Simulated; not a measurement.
Single-point calculation of Ti₁₆CO₃₁ (part 3 of 3)

Ti₁₆CO₃₁ (defect cell, 48 atoms in the cell); DFT PBE, scalar-relativistic, plane waves, PAW, spin-polarised; cutoff 420 eV, 2×2×2 k-mesh, Gaussian smearing of 0.05 eV, collinear spins. The structure derives from an entry of the Crystallography Open Database.

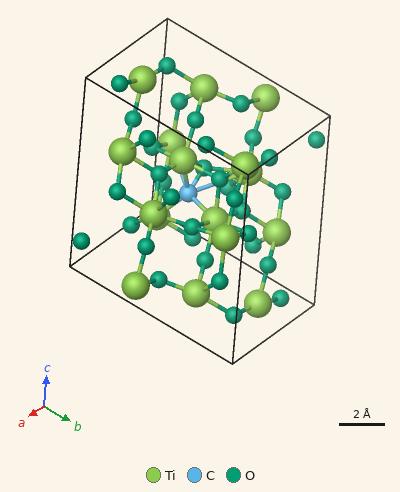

*The structure as given in the input (ball-and-stick view of the cell of the calculation, seen slightly off an axis). An atom can appear more than once, as a periodic image.*

## Output, continued
```
--- Löwdin populations: 48 sites ---
  site symbol       q [e]    m [muB]
     0     Ti     10.7325    -0.0000
     1     Ti     10.6477     0.0000
     2     Ti     10.6473     0.0000
     3     Ti     10.6529     0.0000
     4     Ti     10.6475     0.0000
     5     Ti     10.7108    -0.0000
     6     Ti     10.6502     0.0000
     7     Ti     10.6437     0.0000
     8     Ti     10.6604     0.0000
     9     Ti     10.6583     0.0000
    10     Ti     10.6601     0.0000
    11     Ti     10.6526     0.0000
    12     Ti     10.6495     0.0000
    13     Ti     10.6480     0.0000
    14     Ti     10.7354     0.0000
    15     Ti     10.6469     0.0000
    16      C      4.4171     0.0000
    17      O      6.6180     0.0000
    18      O      6.6381     0.0000
    19      O      6.6433     0.0000
    20      O      6.6259    -0.0000
    21      O      6.6477    -0.0000
    22      O      6.6450     0.0000
    23      O      6.6533     0.0000
    24      O      6.6516     0.0000
    25      O      6.6374    -0.0000
    26      O      6.6526    -0.0000
    27      O      6.6471     0.0000
    28      O      6.6322     0.0000
    29      O      6.6519    -0.0000
    30      O      6.4734    -0.0000
    31      O      6.6346    -0.0000
    32      O      6.6489     0.0000
    33      O      6.6415     0.0000
    34      O      6.6517     0.0000
    35      O      6.6286    -0.0000
    36      O      6.6376     0.0000
    37      O      6.6358     0.0000
    38      O      6.6436    -0.0000
    39      O      6.6263    -0.0000
    40      O      6.6237    -0.0000
    41      O      6.6410     0.0000
    42      O      6.6323    -0.0000
    43      O      6.6309     0.0000
    44      O      6.6423    -0.0000
    45      O      6.6549    -0.0000
    46      O      6.6410     0.0000
    47      O      6.6443     0.0000
  spilling = 0.003305 (of n_electrons = 382.000000)
--- Bader charges: 48 sites ---
  site symbol  charge [e]  shift [e]    m [muB]
     0     Ti      2.1332     0.0027     0.0000
     1     Ti      2.2727     0.0043     0.0000
     2     Ti      2.2696     0.0046     0.0000
     3     Ti      2.2510     0.0043     0.0000
     4     Ti      2.2552     0.0049     0.0000
     5     Ti      2.1449     0.0027     0.0000
     6     Ti      2.2669     0.0045     0.0000
     7     Ti      2.2693     0.0044     0.0000
     8     Ti      2.2666     0.0046     0.0000
     9     Ti      2.2597     0.0046     0.0000
    10     Ti      2.2612     0.0047     0.0000
    11     Ti      2.2697     0.0048     0.0000
    12     Ti      2.2717     0.0046     0.0000
    13     Ti      2.2751     0.0045     0.0000
    14     Ti      2.1186     0.0039     0.0000
    15     Ti      2.2667     0.0043     0.0000
    16      C     -0.4681     0.0054     0.0000
    17      O     -1.1239     0.0026     0.0000
    18      O     -1.1377     0.0023     0.0000
    19      O     -1.1444     0.0023     0.0000
    20      O     -1.1264     0.0024     0.0000
    21      O     -1.1467     0.0021     0.0000
    22      O     -1.1396     0.0022     0.0000
    23      O     -1.1471     0.0021     0.0000
    24      O     -1.1438     0.0020     0.0000
    25      O     -1.1334     0.0020     0.0000
    26      O     -1.1517     0.0022     0.0000
    27      O     -1.1390     0.0022     0.0000
    28      O     -1.1340     0.0024     0.0000
    29      O     -1.1549     0.0021     0.0000
    30      O     -1.1549     0.0051     0.0000
    31      O     -1.1344     0.0023     0.0000
    32      O     -1.1474     0.0023     0.0000
    33      O     -1.1425     0.0022     0.0000
    34      O     -1.1494     0.0020     0.0000
    35      O     -1.1355     0.0024     0.0000
    36      O     -1.1363     0.0023     0.0000
    37      O     -1.1375     0.0023     0.0000
    38      O     -1.1531     0.0023     0.0000
    39      O     -1.1309     0.0024     0.0000
    40      O     -1.1339     0.0025     0.0000
    41      O     -1.1407     0.0023     0.0000
    42      O     -1.1487     0.0029     0.0000
    43      O     -1.1398     0.0022     0.0000
    44      O     -1.1393     0.0023     0.0000
    45      O     -1.1558     0.0020     0.0000
    46      O     -1.1412     0.0023     0.0000
    47      O     -1.1404     0.0024     0.0000
  estimated error of the sums over rays = 6.3e-4 e
```

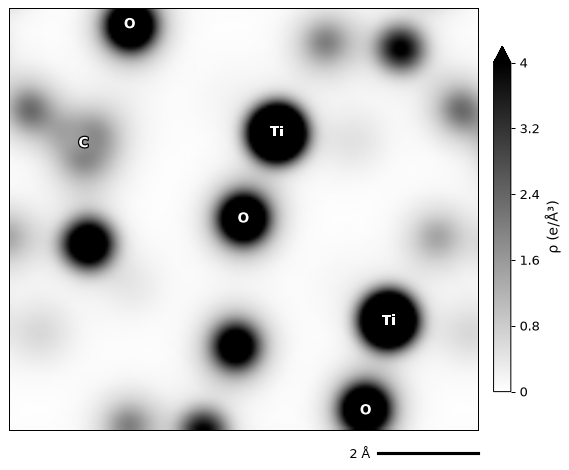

*Valence charge density (pseudo) on the (011̄) plane of the calculation cell.*

Atoms in the plane: Ti, C and O. Ti–O (1.85 Å): ρ at the midpoint is about 0.93 e/Å³. Away from the nuclei the density in this plane falls to 0.02 e/Å³ at its lowest. In a PAW calculation such maps are meaningful between the atoms, not at the nuclei.

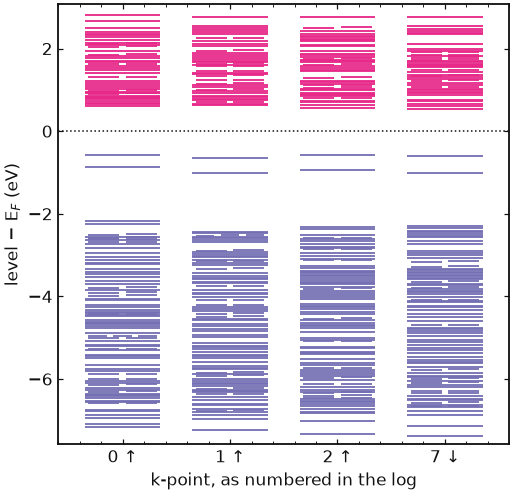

*Kohn–Sham levels near the Fermi level (dotted) at the few k-points that the log prints; levels within 0.02 eV of each other stand side by side.*

Among these points the highest filled and lowest empty levels are 1.11 eV apart; the gap on the full mesh, 1.08 eV, has an edge at a point that isn't printed.

The run behind this (48 atoms in its input) took 2 min of wall time on 4 threads of Intel Xeon 6975P-C (Granite Rapids), with a peak memory of 3.3 GiB. The command was `dft run input.yaml --threads 4 --pin off --max-ram 10240MiB --backend cpu --events-out ev --progress --plain --runs-dir out`. The host was shared, and the program was a development build.
